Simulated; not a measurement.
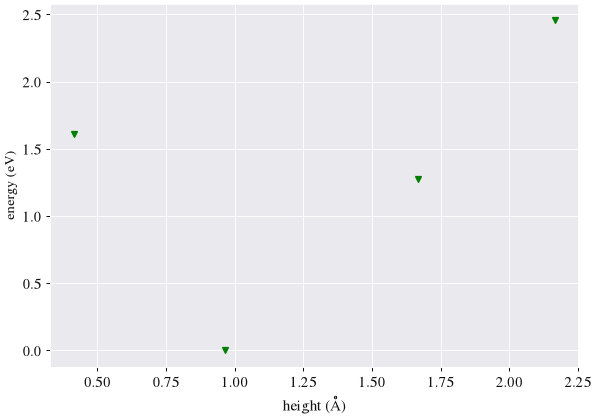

The figure shows the energy against height for F lifted off a slab of content P₁₆.

Starting cell:
```xyz
17
Lattice="6.6450 0.0000 0.0000 -1.6613 5.0958 0.0000 0.0000 0.0000 26.7345" Properties=species:S:1:pos:R:3 pbc="T T T"
P     1.6612    4.0116    8.5000
P     4.9837    4.0116    8.5000
P     0.0000    4.0116    9.9843
P     3.3225    4.0116    9.9843
P     1.6612    1.0842   10.5834
P     4.9837    1.0842   10.5834
P     0.0000    1.0842   12.0677
P     3.3225    1.0842   12.0677
P     1.6618    3.9436   12.3201
P     4.9843    3.9436   12.3201
P     0.0008    3.6299   13.7784
P     3.3233    3.6299   13.7784
P     1.6641    0.6422   14.5588
P     4.9866    0.6422   14.5588
P     0.0028    0.9057   15.9137
P     3.3253    0.9057   15.9137
F    -1.2432    4.7275   16.8802
```

Method: energy and normal force of an adatom against its height over the highest atom of the given rigid slab, above the lowest point of a coarse grid of places, energies count from that point, plane waves with PAW datasets, Γ-centred k mesh. Level: PBE with D3(BJ), no spin polarisation.

wave cutoff 420 eV; k mesh 5×6×1; occupations Gaussian; smearing width 0.1 eV; boundary dipole corrected; adsorbate F.

The points at height 0.666 Å and 1.266 Å are left out of the plot. What values does the calculation give there?

| height (Å) | energy (eV) |
| --- | --- |
| 0.666 | 0.468 |
| 1.266 | 0.327 |

Keep in mind: no spin polarisation, a magnetic state may lie lower; without spin the lifted atom lies too high; xc potential rough in thin density.

Wall times with 17 atoms in the input: PBE+D3(BJ) single point (5 runs), 42 to 66 s each; PBE+D3(BJ) relaxation, 2.8 min. They ran on 2 threads of Arm Neoverse V2. Launch command: `dft run input.yaml --threads 2 --pin off --max-ram 5120MiB --backend cpu --events-out ev --progress --plain --runs-dir out`. The times give a sense of scale, and aren't a controlled comparison. The hosts were shared, and the program was a development build.
